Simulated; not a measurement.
## Geometry relaxation of AlP (part 2 of 2)

AlP (slab, 10 atoms in the cell); DFT PBE, scalar-relativistic, plane waves, PAW, no spin polarisation; cutoff 420 eV, 7×7×1 k-mesh, Gaussian smearing of 0.05 eV. The structure derives from an entry of the Crystallography Open Database. It belongs to a series of runs on one base structure; here: (1 0 0) slab, atoms relaxed.

Geometry of the input (Å; fractional positions):
```
3.8939  0.0000  0.0000
0.0000  3.8939  0.0000
0.0000  0.0000  27.3903
P  0.0000  0.5000  0.2738
Al 0.5000  0.5000  0.3241
P  0.5000  0.0000  0.3743
Al 0.0000  0.0000  0.4246
P  0.0000  0.5000  0.4749
Al 0.5000  0.5000  0.5251
P  0.5000  0.0000  0.5754
Al 0.0000  0.0000  0.6257
P  0.0000  0.5000  0.6759
Al 0.5000  0.5000  0.7262
```

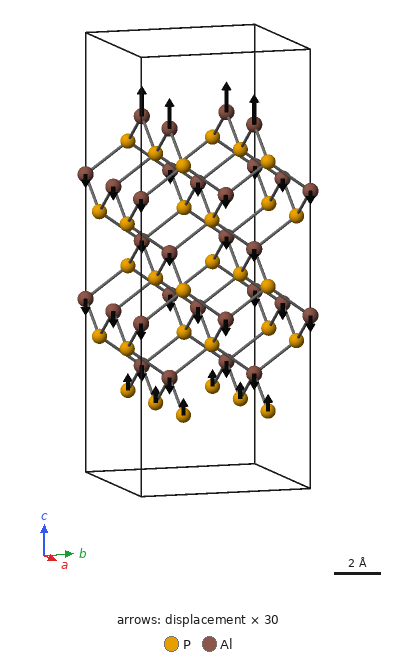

Fig. 1: The starting structure with the displacements as black arrows, magnified 30 times (ball-and-stick view of the 2 × 2 repeat of the cell, with the vacuum cut short, seen slightly off an axis). The atom that moves furthest is Al10 (0.045 Å). Largest moves by element: Al 0.045 Å, P 0.026 Å. The lattice vectors keep their values. Among the contacts that change: P1–Al2 2.385 → 2.356 Å, P9–Al10 2.385 → 2.407 Å, Al2–P3 2.385 → 2.404 Å, P3–Al4 2.385 → 2.365 Å. Among the angles that change: P1–Al2–P1 109.5° → 111.5°. Over 3 geometry steps the energy falls by 2.3 meV per atom. Largest force component: 0.4 eV/Å at the start, 0.0094 eV/Å at the end. (Atoms are counted from 1 in the order of the input.)

```
WARN: The output density's exchange-correlation potential varies sharply where the density is thin. Do not read a vacuum level from v_tot or v_xc, or from such a field of the output density. On a cell that repeats whose density bears no net charge and no dipole along the vacuum's axis use v_es (v_loc + v_h of the components); under efield.dipole_correction with no amplitude use v_es + v_field, which holds any external_charges[].barrier, or the levels of the report's work_function block, which leave it out; under a non-zero efield.amplitude the vacuum is tilted and has no level; on a cell that repeats and bears such a dipole with no correction it is tilted too, and efield.dipole_correction with no amplitude gives each side of its ramp a level where efield: is served; in a cell that repeats whose density bears a net charge (total_charge, or a fill off its count) it is curved and has none; of a slab under crystal.periodic whose density bears no net charge use v_es, which has a level on each side, short of where the two are joined; of another it falls or rises all the way out and has none; of a slab beside external_charges read slab_vacuum_level instead, which it has where they leave it neutral. The grid or the basis barely resolves most such structure, and the values can differ between equally converged runs; as a rule a tighter scf.convergence.dr2_threshold does not remove it. Where the density itself ripples (under the LDA too) a higher basis.ecutwfc lessens it. The files hold the spikes' plane waves up to the density's cutoff. Files: v_tot_of_output_density and the like, and their columns of v_z.tsv (output.write_potential); v_xc_of_output_density and the like, and their columns of v_comp_z.tsv (output.write_potential_components). Measured: with its Gaussian average of σ = 0.25 Å subtracted twice, the exchange-correlation potential is over 0.1 eV at 2 of the grid points where the equally averaged density (valence and model cores) is under 1e-3 e/Å³, and 0.101 eV at the most among them, at an averaged density of 1.0e-3 e/Å³. The input density's (outcome.potential() and, of a run that writes arrays, v_tot and v_xc) is over 0.1 eV, so measured, at 2 points of its own thin density, 0.101 eV at the most. See output.write_potential in the manual, Limitations
SCF converged after 4 iterations
Free energy (F): -6467.718245 eV
Harris-Foulkes:  -6467.718246 eV  (|F-HF|=6.88e-8)
Internal energy: -6467.706533 eV  (E = F + TS)
E sigma→0 (E₀):  -6467.712389 eV
Entropy (-TS):   -0.011713 eV (-1.171 meV/atom)
Fermi energy:    -0.154269 eV
Dipole field:    D = 0.058128 V/Å  (p = 0.133411 e·Å, saw-weighted, corrected)
Work function:   Φ+ = 4.8736 eV   Φ− = 6.4657 eV
Levels:          The Fermi level and band energies are counted from a zero that moves with the ramp; work functions are not
--- Per-component energies (eV) ---
  E_band       = -187.969335
  E_kinetic    = 457.167018
  E_local      = -11123.085129  (includes V_loc(G=0)·N_el)
  E_nonlocal   = 222.693760
  E_hartree    = 5375.915978
  E_xc         = -500.474508
  E_vxc        = -440.660917  (∫ρ·V_xc dr)
  E_paw        = -5183.840765  (= ΣΔE_a)
  E_vpaw       = -56.296936  (= ΣTr[D̂ρ^β])
  E_aug_tail   = 0.000005  (compensation charges beyond the density's cutoff)
  E_efield     = 0.003877  (sawtooth field / dipole correction)
  E_vefield    = 0.402669  (∫n·V_field dr)
  E_ewald      = 4283.913231
  E_smearing   = -0.011713  (= −TS)
  E_closure    = 0.000000  (closes the sum)
  Σ components = -6467.718245   (vs F -6467.718245, Δ=0.00e0)
--- Forces (eV/Å), atoms counted from 1 ---
  atom   1  P      0.00000000     0.00000000     0.00297081
  atom   2  Al     0.00000000     0.00000000     0.00518806
  atom   3  P      0.00000000     0.00000000    -0.00199156
  atom   4  Al     0.00000000     0.00000000    -0.00594936
  atom   5  P      0.00000000     0.00000000    -0.00377825
  atom   6  Al     0.00000000     0.00000000     0.00212109
  atom   7  P      0.00000000     0.00000000    -0.00480241
  atom   8  Al     0.00000000     0.00000000    -0.00090718
  atom   9  P      0.00000000     0.00000000     0.00943695
  atom  10  Al     0.00000000     0.00000000    -0.00231822
  max |Σ_I F_I| component: 3.01e-5 eV/Å
--- Band table (eV; the first three rows and the last of 16) ---
  k-point 0: bands = ["-11.9442", "-11.4267", "-10.8483", "-10.1942", "-9.1592", "-5.7183", "-4.6573", "-3.3976", "-2.6655", "-2.6193", "-2.1787", "-2.1052", "-2.0216", "-1.6681", "-1.5337", "-1.1258", "-0.8838", "-0.5751", "-0.4003", "-0.1577", "0.9046", "1.1611", "1.6951", "2.1375", "2.2549", "2.7748", "2.9879", "3.3637", "3.6345", "3.6585"]
  k-point 1: bands = ["-11.8055", "-11.3001", "-10.7480", "-10.1350", "-9.1423", "-5.6143", "-4.7591", "-3.8503", "-3.1649", "-2.8536", "-2.5532", "-2.3881", "-2.0812", "-1.8828", "-1.6017", "-1.3571", "-1.1020", "-0.4064", "-0.3270", "-0.1951", "0.4807", "1.5122", "2.0751", "2.6899", "2.8085", "2.9346", "3.2559", "3.6226", "3.7557", "4.0703"]
  k-point 2: bands = ["-11.4159", "-10.9591", "-10.5104", "-10.0393", "-9.1448", "-5.5510", "-5.2187", "-4.6584", "-4.2074", "-3.4785", "-3.2443", "-2.2424", "-2.1439", "-1.8257", "-1.7548", "-1.4587", "-1.0836", "-0.4483", "-0.4390", "-0.2638", "0.0262", "1.3798", "2.1472", "2.6067", "2.9097", "3.1804", "3.5756", "4.4319", "4.4507", "4.6294"]
  k-point 15: bands = ["-10.1231", "-9.9636", "-9.7315", "-9.4541", "-8.4932", "-5.8593", "-5.6258", "-5.3462", "-5.1105", "-4.8426", "-3.7623", "-3.6060", "-3.1377", "-3.0327", "-2.9127", "-2.7832", "-2.4836", "-2.2228", "-0.7701", "-0.6242", "-0.1658", "0.2393", "1.6651", "1.9972", "2.5318", "2.6653", "3.1956", "3.5045", "4.0026", "4.2260"]
--- Relaxed structure (4 steps of the walk, 4 accepted, 0 SCFs on fresh bases) ---
  F+E_penalty+E_count = -6467.71824547 eV   max|allowed force component| = 9.440e-3 eV/Å
  atoms:
    - { symbol: P, position: [0.0, 0.5000000000000001, 0.27475641130397405] }
    - { symbol: Al, position: [0.5000000000000001, 0.5000000000000001, 0.323174082723373] }
    - { symbol: P, position: [0.5000000000000001, 0.0, 0.37465925199957345] }
    - { symbol: Al, position: [0.0, 0.0, 0.42368908444246983] }
    - { symbol: P, position: [0.0, 0.5000000000000001, 0.47491292263542634] }
    - { symbol: Al, position: [0.5000000000000001, 0.5000000000000001, 0.524419840782467] }
    - { symbol: P, position: [0.5000000000000001, 0.0, 0.5754730073380195] }
    - { symbol: Al, position: [0.0, 0.0, 0.624898620441786] }
    - { symbol: P, position: [0.0, 0.5000000000000001, 0.6761794054041312] }
    - { symbol: Al, position: [0.5000000000000001, 0.5000000000000001, 0.7278373729287798] }
```

Trajectory as extended XYZ (Å, eV, eV/Å), 4 frames, from step=1 to step=4
```
10
Lattice="3.8939 0.0000 0.0000 0.0000 3.8939 0.0000 0.0000 0.0000 27.3903" Properties=species:S:1:pos:R:3:forces:R:3 step=1 energy=-6467.69491
P     0.0000    1.9469    7.5000    0.0000   0.0000   0.2663
Al    1.9469    1.9469    8.8767    0.0000   0.0000  -0.4015
P     1.9469    0.0000   10.2534    0.0000   0.0000   0.3161
Al    0.0000    0.0000   11.6301    0.0000   0.0000  -0.3107
P     0.0000    1.9469   13.0068    0.0000   0.0000   0.2243
Al    1.9469    1.9469   14.3835    0.0000   0.0000  -0.2064
P     1.9469    0.0000   15.7602    0.0000   0.0000   0.2170
Al    0.0000    0.0000   17.1369    0.0000   0.0000  -0.2788
P     0.0000    1.9469   18.5136    0.0000   0.0000  -0.0279
Al    1.9469    1.9469   19.8903    0.0000   0.0000   0.2012
10
Lattice="3.8939 0.0000 0.0000 0.0000 3.8939 0.0000 0.0000 0.0000 27.3903" Properties=species:S:1:pos:R:3:forces:R:3 step=2 energy=-6467.71560
P     0.0000    1.9469    7.5210    0.0000   0.0000   0.0841
Al    1.9469    1.9469    8.8632    0.0000   0.0000  -0.1519
P     1.9469    0.0000   10.2576    0.0000   0.0000   0.1221
Al    0.0000    0.0000   11.6109    0.0000   0.0000  -0.1003
P     0.0000    1.9469   13.0044    0.0000   0.0000   0.0843
Al    1.9469    1.9469   14.3686    0.0000   0.0000  -0.0752
P     1.9469    0.0000   15.7595    0.0000   0.0000   0.0787
Al    0.0000    0.0000   17.1221    0.0000   0.0000  -0.0795
P     0.0000    1.9469   18.5209    0.0000   0.0000  -0.0250
Al    1.9469    1.9469   19.9234    0.0000   0.0000   0.0631
10
Lattice="3.8939 0.0000 0.0000 0.0000 3.8939 0.0000 0.0000 0.0000 27.3903" Properties=species:S:1:pos:R:3:forces:R:3 step=3 energy=-6467.71825
P     0.0000    1.9469    7.5257    0.0000   0.0000   0.0028
Al    1.9469    1.9469    8.8518    0.0000   0.0000   0.0054
P     1.9469    0.0000   10.2620    0.0000   0.0000  -0.0020
Al    0.0000    0.0000   11.6050    0.0000   0.0000  -0.0060
P     0.0000    1.9469   13.0080    0.0000   0.0000  -0.0037
Al    1.9469    1.9469   14.3640    0.0000   0.0000   0.0021
P     1.9469    0.0000   15.7624    0.0000   0.0000  -0.0047
Al    0.0000    0.0000   17.1162    0.0000   0.0000  -0.0008
P     0.0000    1.9469   18.5208    0.0000   0.0000   0.0093
Al    1.9469    1.9469   19.9357    0.0000   0.0000  -0.0022
10
Lattice="3.8939 0.0000 0.0000 0.0000 3.8939 0.0000 0.0000 0.0000 27.3903" Properties=species:S:1:pos:R:3:forces:R:3 step=4 energy=-6467.71825
P     0.0000    1.9469    7.5257    0.0000   0.0000   0.0030
Al    1.9469    1.9469    8.8518    0.0000   0.0000   0.0052
P     1.9469    0.0000   10.2620    0.0000   0.0000  -0.0020
Al    0.0000    0.0000   11.6050    0.0000   0.0000  -0.0059
P     0.0000    1.9469   13.0080    0.0000   0.0000  -0.0038
Al    1.9469    1.9469   14.3640    0.0000   0.0000   0.0021
P     1.9469    0.0000   15.7624    0.0000   0.0000  -0.0048
Al    0.0000    0.0000   17.1162    0.0000   0.0000  -0.0009
P     0.0000    1.9469   18.5208    0.0000   0.0000   0.0094
Al    1.9469    1.9469   19.9357    0.0000   0.0000  -0.0023
```

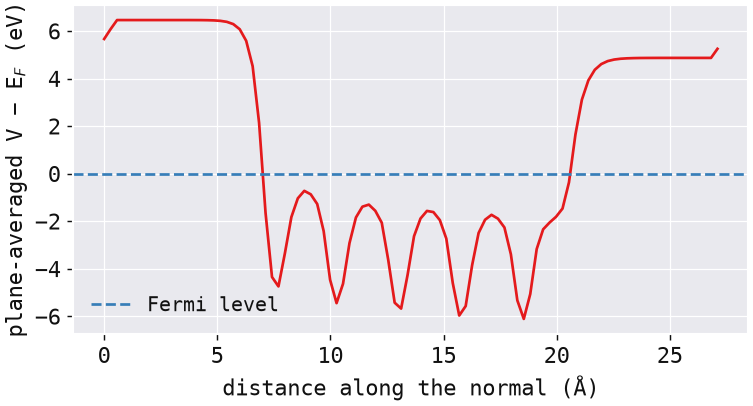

Fig. 2: Plane average of the electrostatic potential energy of an electron across the cell, from the Fermi level. The vacuum level lies 4.87 eV above the Fermi level on the upper side and 6.47 eV on the lower.

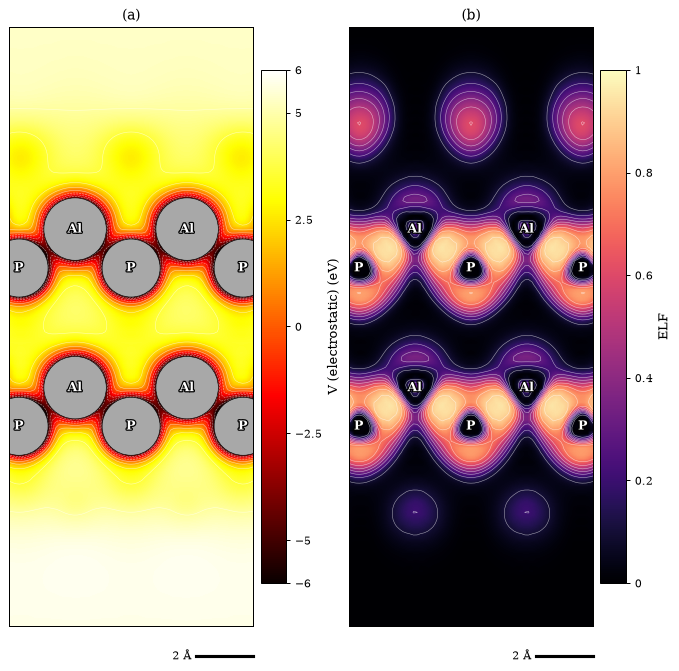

Fig. 3: (a) electrostatic potential energy of an electron; (b) electron localisation function on the (010) plane of the calculation cell, a cut from vacuum to vacuum. Grey discs, where drawn, cover atomic cores. The section cuts through P and Al sites. Al–P (2.37 Å): the ELF peaks at about 0.95 between the atoms (a covalent bond). The fields are those of the smooth PAW valence density.

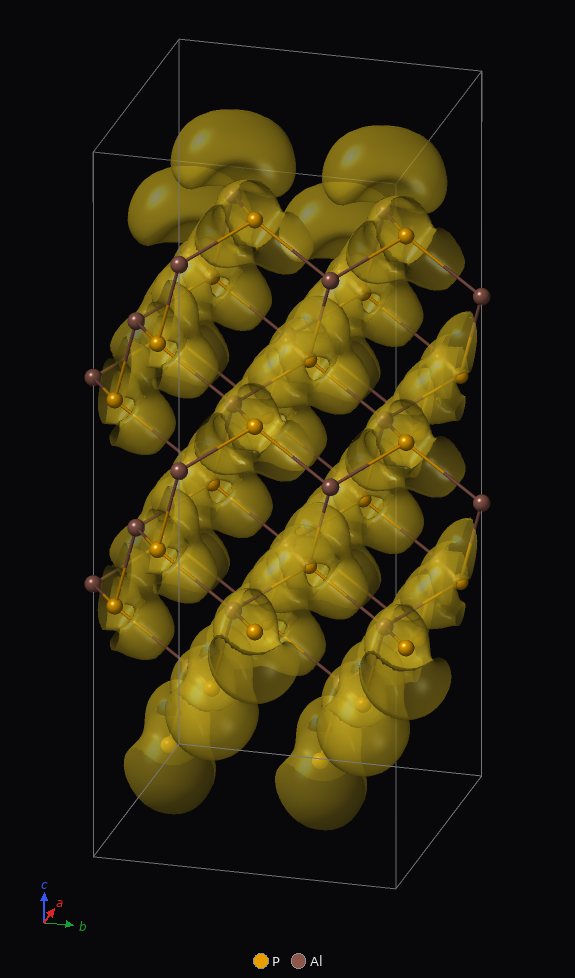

Fig. 4: Isosurface of the electron localisation function at 0.75 (yellow), seen at an oblique angle. Only the valence region is drawn (cores and ρ < 0.01 e/Å³ removed). Sticks mark near contacts.

Summary

| quantity | value |
| --- | --- |
| outcome | converged |
| electrons treated | 40 |
| free energy | −6467.7182 eV |
| work function, top face | 4.87 eV |
| work function, bottom face | 6.47 eV |
| Fermi energy | −0.154 eV |
| gap on the k-point mesh | none (metallic) |
| final volume | 415.30 Å³ |
| work function (upper face) | 4.87 eV |
| largest force (length of the vector) at the end | 0.009 eV/Å |
| hardware | 1 thread of Intel Xeon @ 2.50GHz (Skylake/Cascade Lake), 189 GiB of memory available, shared host |
| wall time | 3.1 min |
| peak memory | 0.59 GiB |

Notes

The program warns: the exchange-correlation potential is rough where the density is thin.
